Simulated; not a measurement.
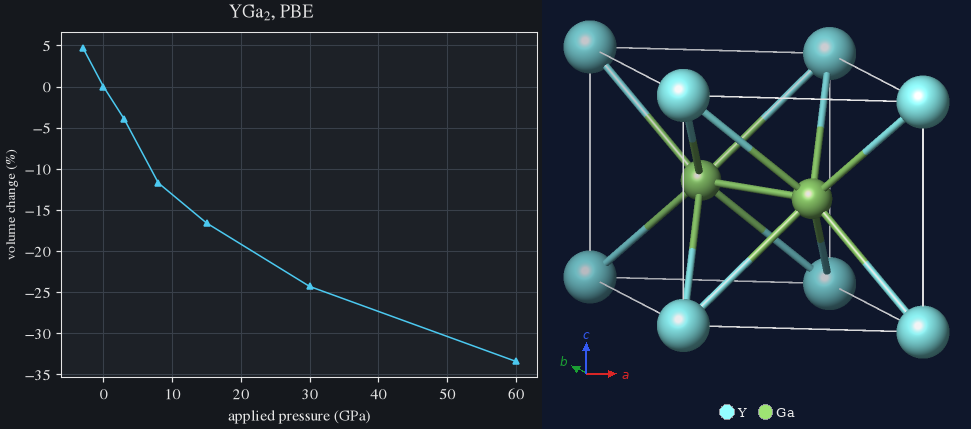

The figure shows the volume change against applied pressure for YGa₂, space group P6/mmm (No. 191). The conventional cell is drawn beside the plot.

Structure:
```xyz
3
Lattice="4.2172 0.0000 0.0000 -2.1086 3.6522 0.0000 0.0000 0.0000 4.1161" Properties=species:S:1:pos:R:3 pbc="T T T"
Y     0.0000    0.0000    0.0000
Ga    0.0000    2.4348    2.0581
Ga    2.1086    1.2174    2.0581
```

Method: volume, enthalpy and cell of a crystal along a series of hydrostatic pressures at zero temperature, keeping its symmetry; changes are against the given cell; the k mesh follows the cell and the gap; plane waves with PAW datasets, Γ-centred k mesh; energies extrapolated to zero smearing. Level: PBE, no spin polarisation.

wave cutoff 420 eV; occupations Gaussian; k mesh at zero pressure 12×12×10; smearing width at zero pressure 0.1 eV.

From this curve and the settings, what does the calculation give for the change of a, change of c and enthalpy change at the same points?

The change of a goes from 1.13 % at applied pressure −3 GPa to −4.80 % at 60 GPa, not monotonically, with a high of 1.63 % at 8 GPa. The change of c falls from 2.40 % at applied pressure −3 GPa to −26.53 % at 60 GPa. The enthalpy change rises from −0.40 eV/atom at applied pressure −3 GPa to 6.15 eV/atom at 60 GPa.

```json
{"applied pressure (GPa)": "-3", "change of a (%)": "1.13", "change of c (%)": "2.40", "enthalpy change (eV/atom)": "-0.40"}
{"applied pressure (GPa)": "0", "change of a (%)": "0.00", "change of c (%)": "0.00", "enthalpy change (eV/atom)": "0.00"}
{"applied pressure (GPa)": "3", "change of a (%)": "-0.81", "change of c (%)": "-2.34", "enthalpy change (eV/atom)": "0.39"}
{"applied pressure (GPa)": "8", "change of a (%)": "1.63", "change of c (%)": "-14.54", "enthalpy change (eV/atom)": "1.00"}
{"applied pressure (GPa)": "15", "change of a (%)": "-0.10", "change of c (%)": "-16.42", "enthalpy change (eV/atom)": "1.79"}
{"applied pressure (GPa)": "30", "change of a (%)": "-1.81", "change of c (%)": "-21.48", "enthalpy change (eV/atom)": "3.36"}
{"applied pressure (GPa)": "60", "change of a (%)": "-4.80", "change of c (%)": "-26.53", "enthalpy change (eV/atom)": "6.15"}
```

Cost: 7 timed runs behind this (inputs of 3 atoms) took 19 to 55 s of wall time each (median 24 s), on one thread of Intel Xeon Platinum 8488C (Sapphire Rapids), where recorded. Of these: PBE cell relaxation, 25 s. Some hosts were shared, so the times are rough. The program was a development build.
